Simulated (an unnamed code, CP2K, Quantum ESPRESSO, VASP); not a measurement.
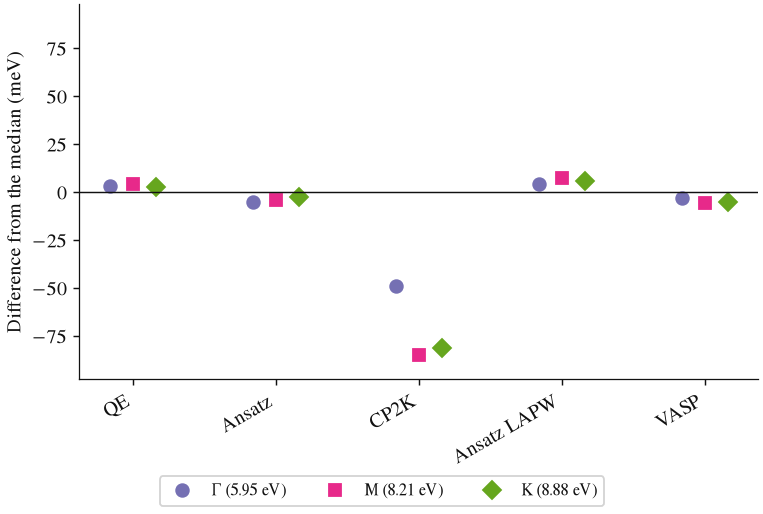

Lowest conduction level at each named k point, counted from the valence-band top at K, for SiO2, space group P3_221 (No. 154), 9 atoms in the cell; a = 4.917 Å, c = 5.432 Å (hexagonal axes). Five runs by four programs used PBE (no spin polarisation, no spin-orbit coupling) on the same cell and 6×6×5 k mesh. The plot shows each result less the median of the plane-wave and all-electron runs, which the legend gives. The cell is at 6 GPa in the unnamed code.

### How well do the programs agree?

The plane-wave and all-electron programs (unnamed code, Quantum ESPRESSO, VASP and unnamed-code LAPW) agree within 13 meV at these points. CP2K departs by up to −85 meV (at M).

| program | kind | valence electrons | Γ (eV) | M (eV) | K (eV) |
| --- | --- | --- | --- | --- | --- |
| Quantum ESPRESSO | plane waves | 48 | 5.955 | 8.217 | 8.879 |
| unnamed code | plane waves | 48 | 5.947 | 8.209 | 8.874 |
| CP2K | local basis | 48 | 5.903 | 8.128 | 8.795 |
| unnamed-code LAPW | all-electron | – | 5.956 | 8.220 | 8.882 |
| VASP | plane waves | 48 | 5.949 | 8.207 | 8.871 |

Settings. SSSP 1.3 efficiency PBE, 748 eV cutoff, Fermi-Dirac smearing of 0.05 eV (Quantum ESPRESSO 7.5). Unnamed-code PAW, 420 eV cutoff, Fermi-Dirac smearing of 0.05 eV (unnamed code). POTENTIAL_UZH Si GTH-PBE-q4, O GTH-PBE-q6; TZVP-MOLOPT-PBE-GTH basis, Fermi-Dirac smearing of 0.05 eV (CP2K). all-electron LAPW, Fermi-Dirac smearing of 0.05 eV (unnamed code). VASP PAW PBE potentials, release 64 (Si, O), 520 eV cutoff, Fermi-Dirac smearing of 0.05 eV (VASP 6.6.1).

LDA, GGA and most meta-GGA functionals understate gaps. CP2K: the basis of atomic orbitals isn't converged, which shifts gaps and empty levels.

Wall-clock times with 9 atoms in the input: PBE single point in the unnamed code (2 runs), 3.1 to 36 s each on 4 to 8 threads. Each time covers all that its run computed. The hosts were shared, so the times are rough. The unnamed code was a development build.
